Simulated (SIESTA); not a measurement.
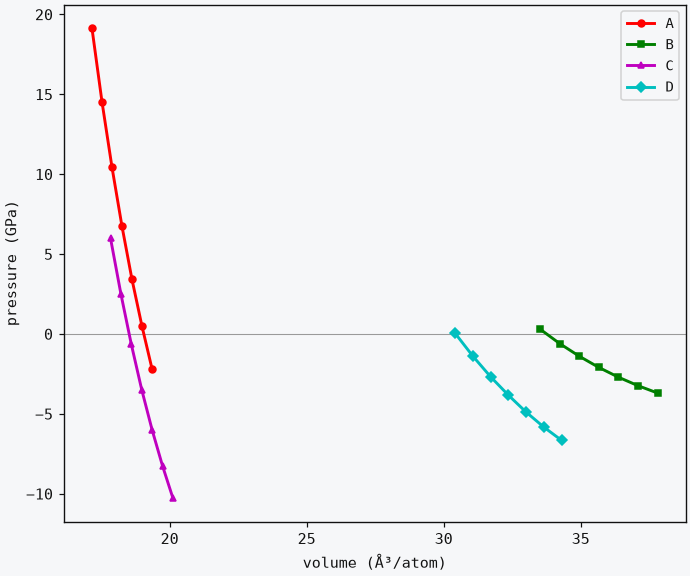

The figure shows the pressure against volume, with one curve for each compound, for CdI₂, HfTe₂, MoS₂ and PtS₂ (all in space group P-3m1 (No. 164)). The labels are replaced by letters.

Calculation (SIESTA 5.4.2): DFT in numerical atomic orbitals with pseudopotentials, no spin polarisation; energies at scaled volumes of the given cell, shape and fractions fixed, counted from the fit's minimum, third-order Birch-Murnaghan fit. Level: LDA.

occupations Fermi–Dirac; smearing width 0.05 eV; potentials PseudoDojo 0.4 standard, converted to PSML, two zetas on semicore shells.

Q: Which letter stands for which compound?

A: A: PtS2; B: CdI2; C: MoS2; D: HfTe2.

Note: the fit and the printed pressures may not fully agree, or the minimum may lie near the end of the range (HfTe2); mulliken charges of long orbitals; short basis over semicore shells (PtS2, HfTe2); spin-orbit coupling left out, heavy elements (PtS2); the atomic fractions, and in a volume scan the shape, are frozen while scaling, which makes layered, chain and framework solids too stiff.

Cost: 4 timed runs behind this (LDA equation of state; inputs of 3 atoms) needed 1.9 to 10 min of wall time each, on one thread of various AMD EPYC, Arm Neoverse and Intel Xeon processors. The hosts were shared, so the times are rough.
